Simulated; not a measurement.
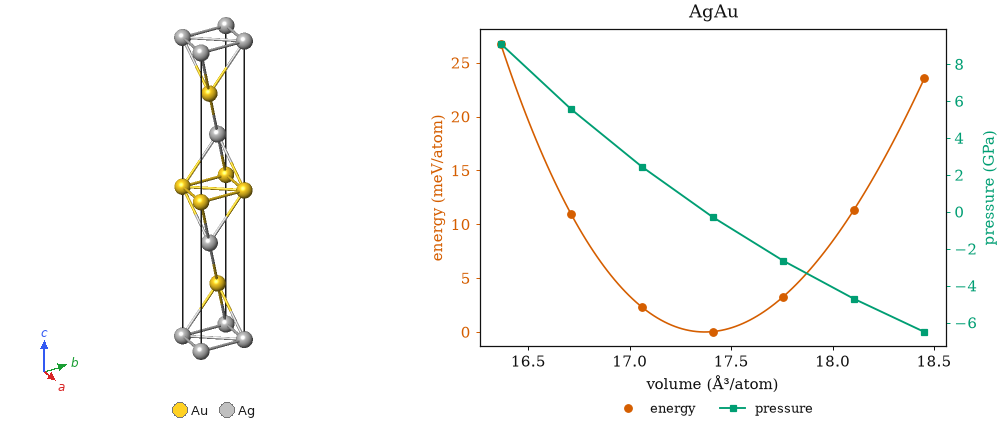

The plot gives the computed energy and pressure against volume for AgAu, space group R-3m (No. 166). The conventional cell is drawn beside the plot.

Cell as given: a = 5.021 Å, b = 5.021 Å, c = 5.021 Å, α = 33.75°, β = 33.75°, γ = 33.75°; 2 atoms.

Calculation: plane-wave DFT, no spin polarisation; energies at scaled volumes of the given cell, shape and fractions fixed, counted from the fit's minimum, third-order Birch-Murnaghan fit. Level: r2SCAN.

| setting | value |
| --- | --- |
| k mesh | 11×11×11 |
| occupations | Fermi–Dirac |
| smearing width | 0.05 eV |
| potentials | built-in PAW |
| wave cutoff | 500 eV |
| density cutoff | 2000 eV |

Question: Give the fitted equation-of-state parameters.

Answer: A third-order Birch–Murnaghan fit gives V0 = 17.37 Å³/atom, B0 = 128 GPa and B′ = 5.8.

Question: What does the pressure do across the range?

Answer: It falls from 9.11 GPa at volume 16.36 Å³/atom to −6.51 GPa at 18.45 Å³/atom, and changes sign near 17.37 Å³/atom.

Note: spin-orbit coupling left out, heavy elements; the atomic fractions, and in a volume scan the shape, are frozen while scaling, which makes layered, chain and framework solids too stiff.

A run of the r2SCAN equation of state behind this (2 atoms in its input) took 83 s on one thread of Intel Xeon at 2.3 GHz. The host was shared with other jobs. The program was a development build.
